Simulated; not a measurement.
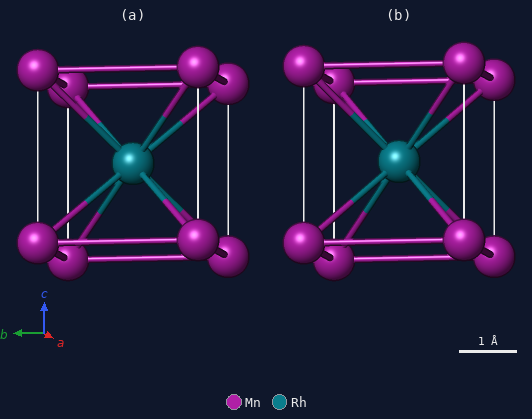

The structure of a crystal of MnRh (set up in P4/mmm) before (left) and after (right) a relaxation, at one scale.

A ball-and-stick model of the cell of the calculation, seen from a free direction.

Case: biaxial strain in the a-b plane of -4.0 %; c and atoms relaxed.

The calculation used DFT r2SCAN, scalar-relativistic, plane waves, PAW.

The input:
```yaml
crystal:
  lattice:
    - [2.902767204, 0.0, 0.0]
    - [0.0, 2.902767204, 0.0]
    - [0.0, 0.0, 3.0962850176]
  atoms:
    - { symbol: Mn, position: [0.0, 0.0, 0.0], spin: 4.08 }
    - { symbol: Rh, position: [0.5, 0.5, 0.5], spin: 0.5 }
basis:
  ecutwfc: 500
kpoints:
  mp_grid: { grid: [18, 18, 18] }
hamiltonian:
  xc: r2scan
scf:
  occupations: { method: gaussian, width: 0.1 }
output:
  forces: true
  stress: true
  eigenvalues: true
  populations: true
magnetization:
  spin_polarized: true
relax:
  adjacent_minimum: "off"
  f_tol: 0.008
  max_steps: 40
  cell: { stress_tol: 0.015, fix: [a, b, gamma] }
```

Run as
```bash
dft run input.yaml --threads 1 --pin off --max-ram 2560MiB --backend cpu --events-out ev --progress --plain --runs-dir out
```

What changed between the two?

Answer. The run was cut off at its time limit before it had confirmed the relaxation, so the last structure need not be the relaxed one. No atom moves by more than 0.005 Å relative to the cell. Cell: a = b unchanged at 2.903 Å, c 3.096 → 3.168 Å (+2.3 %). Volume +2.3 %. Near-neighbour distances that change, for instance: Mn1–Rh2 2.571 → 2.593 Å. The space group stays P4/mmm (No. 123). The energy falls by 11.4 meV per cell of the calculation in 3 geometry steps. All forces vanish by symmetry, so only the cell relaxes. The pressure goes from 12.87 to 7.76 GPa.

A run of the r2SCAN cell relaxation behind this (2 atoms in its input) was stopped at its time limit after 8.5 min of wall time on one thread of Arm Neoverse V1, with a peak memory of 0.94 GiB. The host was shared, and the program was a development build.
